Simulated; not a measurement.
System: LaTiNO₂, space group I2_12_12_1 (No. 24).

Input file:
```
crystal:
  lattice:
    - [-2.7880737487, 2.8010186696, 3.8601719339]
    - [2.7880737487, -2.8010186696, 3.8601719339]
    - [2.7880737487, 2.8010186696, -3.8601719339]
  atoms:
    - { symbol: La, position: [0.9922546556, 0.75, 0.7422546556] }
    - { symbol: La, position: [0.5077453444, 0.25, 0.7577453444] }
    - { symbol: Ti, position: [0.25, 0.5188207792, 0.2688207792] }
    - { symbol: Ti, position: [0.75, 0.9811792208, 0.2311792208] }
    - { symbol: "N", position: [0.9636634427, 0.7136634427, 0.25] }
    - { symbol: "N", position: [0.5363365573, 0.7863365573, 0.75] }
    - { symbol: O, position: [0.4243196046, 0.75, 0.1743196046] }
    - { symbol: O, position: [0.0756803954, 0.25, 0.3256803954] }
    - { symbol: O, position: [0.9536409939, 0.2036409939, 0.75] }
    - { symbol: O, position: [0.5463590061, 0.2963590061, 0.25] }
kpoints:
  mp_grid: { grid: [6, 6, 6] }
hamiltonian:
  xc: pbesol
scf:
  occupations: { method: fixed }
phonons:
  method: dfpt
  dielectric: true
  qpoints: [[0, 0, 0]]
  rigid_motions: translations
```

Command:
```bash
dft run input.yaml --threads 2 --pin off --max-ram 20275MiB --backend cpu --events-out ev --progress --plain --runs-dir out
```

Computed with an electronic-structure code: Born effective charges by linear response at the zone centre, in units of the proton charge, Cartesian axes of the given cell; DFT, PBEsol, plane waves, PAW. Level: PBEsol, no spin polarisation.

```
            setting   value
periodic directions       3
         potentials     PAW
        wave cutoff  420 eV
             k mesh   6×6×6
```

What does the calculation give for the mean Born effective charge of each atom? The cases: La 1; La 2; Ti 1; Ti 2; N 1; N 2; O 1; O 2; O 3; O 4.

Ti 1 and Ti 2 share the largest size, 6.72 e, and the charges add up to 0.00 e. N 1 and N 2 are equally anisotropic; for N 1: its diagonal components run from −6.35 to −2.82 e.

```tsv
atom	mean Born effective charge (e)	Born charge xx (e)	Born charge zz (e)
La 1	4.3	4.174	4.288
La 2	4.3	4.174	4.288
Ti 1	6.7	6.137	5.705
Ti 2	6.7	6.137	5.705
N 1	-4.4	-4.050	-2.819
N 2	-4.4	-4.050	-2.819
O 1	-3.3	-2.258	-4.713
O 2	-3.3	-2.258	-4.713
O 3	-3.3	-4.004	-2.460
O 4	-3.3	-4.004	-2.460
```

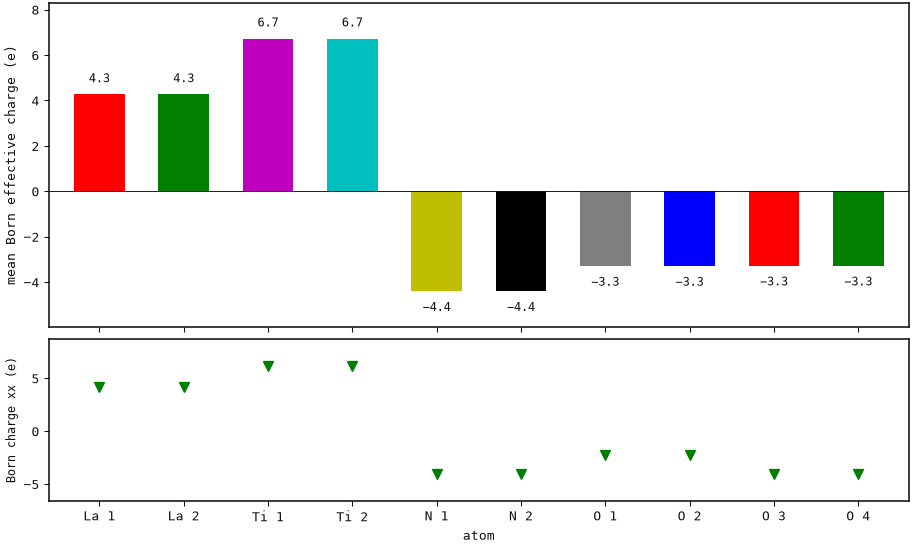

Time and hardware: the PBEsol phonon run behind this needed 15 min on 2 threads of AMD EPYC 7R13 (Zen 3), with a peak memory of 4.2 GiB. The host was shared with other jobs. The program was a development build.
